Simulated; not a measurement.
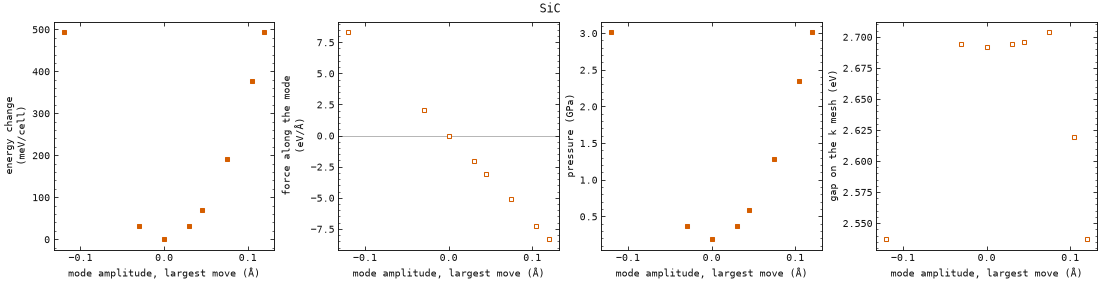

Plotted: energy change, force along the mode, pressure and gap on the k mesh against mode amplitude for SiC, space group P6_3mc (No. 186).

The given structure:
```xyz
4
Lattice="3.0760 0.0000 0.0000 -1.5380 2.6639 0.0000 0.0000 0.0000 5.0480" Properties=species:S:1:pos:R:3 pbc="T T T"
Si    0.0000    1.7759    0.0000
Si    1.5380    0.8880    2.5240
C     0.0000    1.7759    1.9435
C     1.5380    0.8880    4.4675
```

Displacement pattern for amplitude 1 (x, y, z for each atom, in the order of the cell):
```
atom     x     y      z
 Si1  0.00  0.00   1.00
 Si2  0.00  0.00  -1.00
  C3  0.00  0.00  -0.23
  C4  0.00  0.00   0.23
```

Computed with an electronic-structure code: a normal mode of the cell frozen into a crystal at growing amplitude, by plane-wave density functional theory with PAW datasets, free energies less that of the undisturbed cell, pressure positive in compression; scalar-relativistic. Level: r2SCAN, no spin polarisation.

```
       setting                   value
   wave cutoff                  500 eV
        k mesh                 12×12×6
   occupations                Gaussian
smearing width                 0.05 eV
       k shift  (0, 0, 0) (mesh steps)
         start                as given
```

The points at mode amplitude −0.09, −0.03, 0.06 and 0.12 follow from computed ones by symmetry.

The points at mode amplitude −0.090 Å, −0.060 Å, 0.015 Å, 0.060 Å and 0.090 Å are left out of the plot. What values does the calculation give there?

```
mode amplitude, largest move (Å)  energy change (meV/cell)  force along the mode (eV/Å)  pressure (GPa)  gap on the k mesh (eV)
                          -0.090                     276.3                          6.2           1.770                   2.698
                          -0.060                     122.3                          4.1           0.889                   2.700
                           0.015                       7.6                         -1.0           0.232                   2.693
                           0.060                     122.3                         -4.1           0.889                   2.700
                           0.090                     276.3                         -6.2           1.770                   2.698
```

Limits of the calculation: reference crystal is not relaxed.

Cost: 9 of the runs behind this (r2SCAN single point; inputs of 4 atoms) needed 1.9 to 6.7 s of wall time each (median 2.1 s), on 1 to 2 threads of AMD EPYC 9R45 (Zen 5) or Intel Xeon Platinum 8488C (Sapphire Rapids). Launch command of the longest: `dft run input.yaml --threads 1 --pin off --max-ram 2560MiB --backend cpu --events-out ev --progress --plain --runs-dir out`. The hosts were shared, so the times are rough. The program was a development build.
